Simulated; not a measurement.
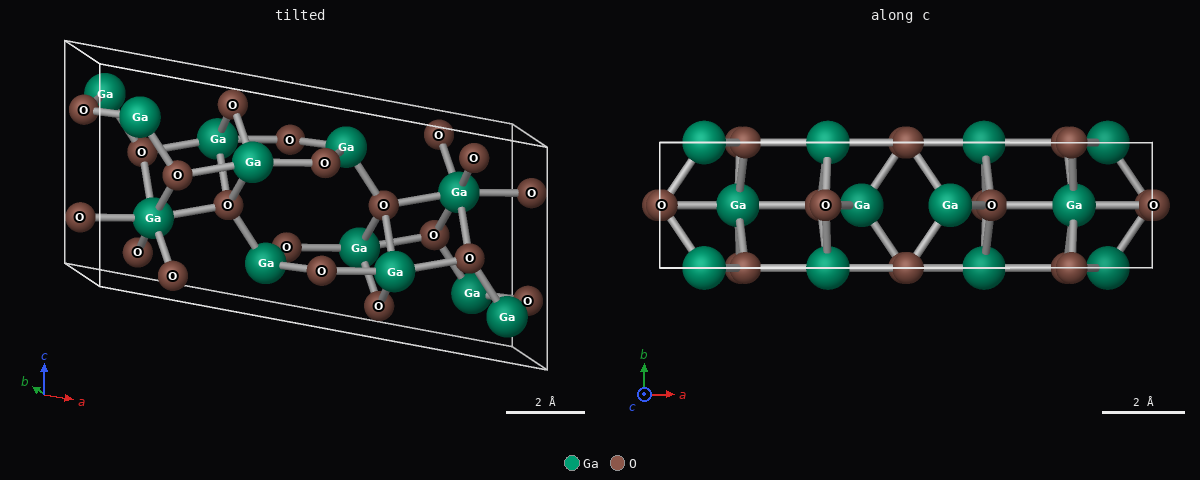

Structure drawing (ball-and-stick), viewed slightly off an axis and along the c axis. The frame is the conventional unit cell; atoms at its boundary are shown with their periodic copies. Cell: a = 12.45 Å, b = 3.08 Å, c = 5.88 Å, α = 90.00°, β = 103.70°, γ = 90.00°.

Its origin is a measured structure from the Crystallography Open Database. Earlier steps of the study may have refined or changed the cell and positions. It went into a calculation with the program.

Q: In words:

A: The solid is Ga$_{2}$O$_{3}$. The symmetry is that of C2/m (No. 12), on a base-centred monoclinic lattice. It has 20 atoms to the cell (8 Ga, 12 O). Ga takes two kinds of site: 4i with four O in a distorted tetrahedral arrangement at about 1.9 Å; 4i with six O in a distorted octahedral arrangement at about 2.0 to 2.1 Å. O takes three kinds of site: 4i with three Ga at about 1.9 to 2.0 Å; 4i with four Ga in a distorted tetrahedral arrangement at about 1.9 to 2.1 Å; 4i with three Ga in a distorted trigonal planar arrangement at about 1.9 to 2.0 Å. The bonds build a three-dimensional framework.

Level of theory and settings: DFT r2SCAN, scalar-relativistic, plane waves, PAW, 500 eV cutoff, k-points about 0.21 Å⁻¹ apart, Gaussian smearing of 0.02 eV, no spin polarisation.

Q: Does it come out as a metal, or with a gap?

A: A semiconductor at this level, with a gap of 2.65 eV, indirect.

Q: What are the atomic charges by Bader's partition?

A: Ga +1.93 to +2.01 e; O -1.31 e.

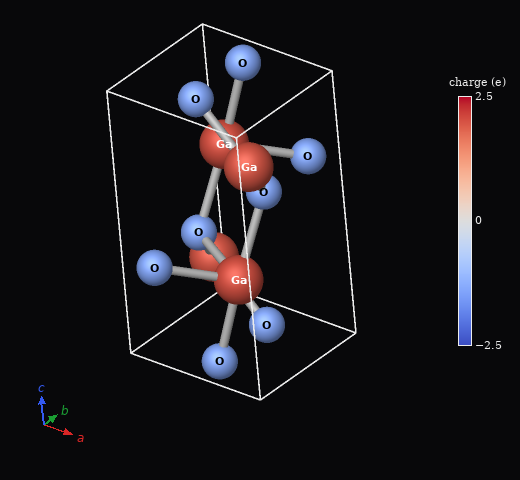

The atoms coloured by those charges. The run's cell of 10 atoms is drawn in a reduced setting, so axes and origin can differ from the first picture.

Q: Does the calculation find this structure at rest?

A: No. The largest force is 0.21 eV/Å, on O. The pressure is -8.0 GPa, so the cell would contract.

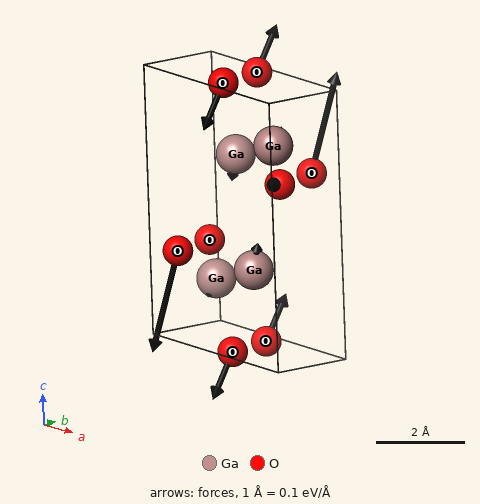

The forces as arrows. The run's cell of 10 atoms is drawn in a reduced setting, so axes and origin can differ from the first picture.

Time and hardware: a run of the r2SCAN single point behind this (10 atoms in its input) needed 4.4 min of wall time on 2 threads of Arm Neoverse V2, with a peak memory of 2.8 GiB. Command: `dft run input.yaml --threads 2 --pin off --max-ram 5120MiB --backend cpu --events-out ev --progress --plain --runs-dir out`. The host was shared with other jobs. The program was a development build.
